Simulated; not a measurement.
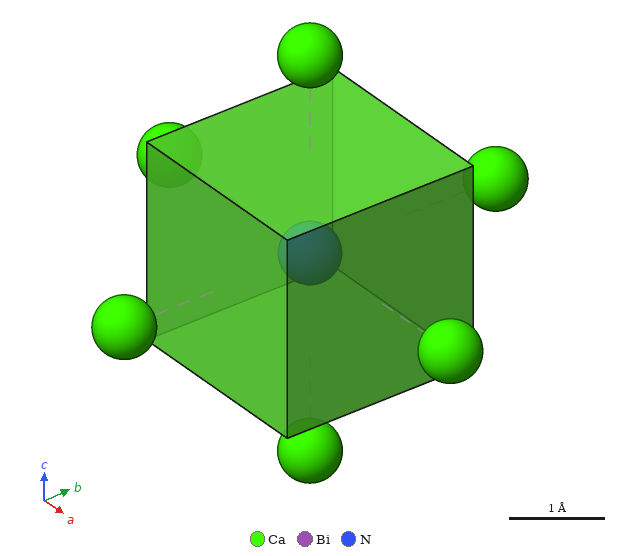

Voronoi–Dirichlet polyhedron, computed geometrically; every face belongs to one neighbour and no atomic radii are used. Central atom: N (1b) in Ca₃BiN; faces take the colour of the neighbour behind them. Origin: the geometry relaxed with DFT PBE, scalar-relativistic, plane waves, PAW.

Ca3BiN, space group Pm-3m (No. 221), a = 4.911 Å, b = 4.911 Å, c = 4.911 Å, α = 90.00°, β = 90.00°, γ = 90.00°

| site | Wyckoff | x | y | z |
| --- | --- | --- | --- | --- |
| Ca | 3c | 0.0000 | 0.5000 | 0.5000 |
| Bi | 1a | 0.0000 | 0.0000 | 0.0000 |
| N | 1b | 0.5000 | 0.5000 | 0.5000 |

Give the Voronoi index ⟨n3,n4,n5,n6,…⟩ (numbers of faces with 3, 4, 5, 6 … edges).

Answer. 6 faces, index ⟨0,6,0,0⟩: a cube.

What is the volume of this Voronoi cell?

Answer. 14.8 Å³, against a mean of 23.7 Å³ per atom in this structure.

Time and hardware: a run of the PBE cell relaxation behind this (5 atoms in its input) took 7.1 s of wall time on 4 threads of Arm Neoverse V2, with a peak memory of 0.5 GiB. The host was shared with other jobs. The program was a development build.
